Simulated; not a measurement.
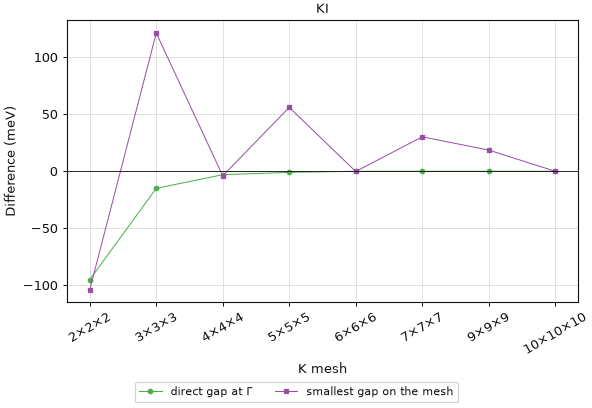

Gaps of CsCl-type KI, space group Pm-3m, 2 atoms in the cell (cubic a = 4.291 Å) as the k mesh is raised, all else fixed. The plot shows differences from the last run, and for the smallest gap from the finest mesh that holds both band edges. Method: r2SCAN, built-in PAW, no spin polarisation, no spin-orbit coupling, 500 eV cutoff, Gaussian smearing of 0.1 eV.

How well are these gaps converged with the k mesh?

The direct gap at Γ starts −95 meV from the last run and stays within 10 meV of it from 4×4×4 on. The smallest gap needs the band edges (M and Γ) on the mesh. The meshes that have them give 3.938 eV (2×2×2), 4.038 eV (4×4×4), 4.042 eV (6×6×6) and 4.042 eV (10×10×10), the last being the best value; the others give 4.164 eV (3×3×3), 4.098 eV (5×5×5), 4.072 eV (7×7×7) and 4.061 eV (9×9×9).

| k mesh | direct gap at Γ (eV) | smallest gap on the mesh (eV) |
| --- | --- | --- |
| 2×2×2 | 4.315 | 3.938 |
| 3×3×3 | 4.395 | 4.164 |
| 4×4×4 | 4.407 | 4.038 |
| 5×5×5 | 4.409 | 4.098 |
| 6×6×6 | 4.410 | 4.042 |
| 7×7×7 | 4.410 | 4.072 |
| 9×9×9 | 4.410 | 4.061 |
| 10×10×10 | 4.410 | 4.042 |

Spin-orbit coupling is left out, which matters for I. The PAW data sets were made with another functional. LDA, GGA and most meta-GGA functionals understate gaps. The usual form of KI is rocksalt.

Time and hardware: 8 timed runs behind this needed 2.4 to 8.3 s of wall time each (median 3.6 s), on 2 threads of Intel Xeon at 2.5 GHz (Skylake/Cascade Lake). Launch command: `dft run input.yaml --threads 2 --pin off --max-ram 5632MiB --backend cpu --events-out ev --progress --plain --runs-dir out`. The hosts were shared with other jobs. The program was a development build.
